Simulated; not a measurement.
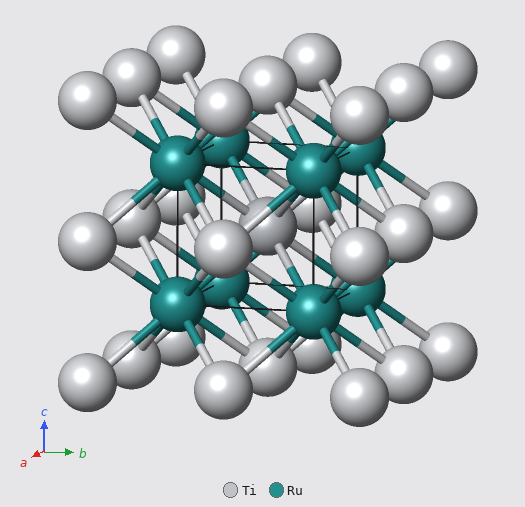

We look at a ball-and-stick model of the crystal slightly off an axis. The conventional unit cell is outlined; an atom on or near a face, edge or corner is repeated at each equivalent position. The bonded neighbours beyond the faces are included, in fainter colours.

TiRu, caesium chloride (CsCl, B2) type, space group Pm-3m (No. 221), a = 3.081 Å, b = 3.081 Å, c = 3.081 Å, α = 90.00°, β = 90.00°, γ = 90.00°. Provenance: a structure as deposited in the Crystallography Open Database. Earlier steps of the study, as a rule a relaxation of our own, may have changed the cell and positions, so they can lie some per cent off the listed ones. It was run through an electronic-structure code as a DFT input.

This one geometry was computed with an electronic-structure code (DFT, plane waves, PAW) at three levels of theory: PBE, r2SCAN and PBEsol.

Question: Which level gives the highest pressure at this volume, and what does that say about its equilibrium volume?

Answer: Highest: PBE (0.0 GPa), which points to the largest equilibrium volume. Lowest, with the smallest volume: PBEsol (-7.5 GPa). Levels within 0.5 GPa of each other can't be told apart.

Question: How does the band gap change with the level of theory?

Answer: All levels give a metal.

Question: Collect the results in a table.

Answer:
| level | cutoff (eV) | k-mesh of the run's cell | gap (eV) | pressure (GPa) |
| --- | --- | --- | --- | --- |
| PBE | 420 | 18×18×18 | metal | 0.0 |
| r2SCAN | 500 | 18×18×18 | metal | -3.3 |
| PBEsol | 420 | 18×18×18 | metal | -7.5 |

Gaps are taken on the k-mesh, the band path or extra points of each run.

Wall time of the runs with 2 atoms in the input: PBE single point, 35 s; PBEsol single point, 37 s; r2SCAN single point, 46 s. They ran on one thread of AMD EPYC (Zen 3). Launch command: `dft run input.yaml --threads 1 --pin off --max-ram 2560MiB --backend cpu --events-out ev --progress --plain --runs-dir out`. Each time covers all that its run computed. The hosts were shared, and the program was a development build.
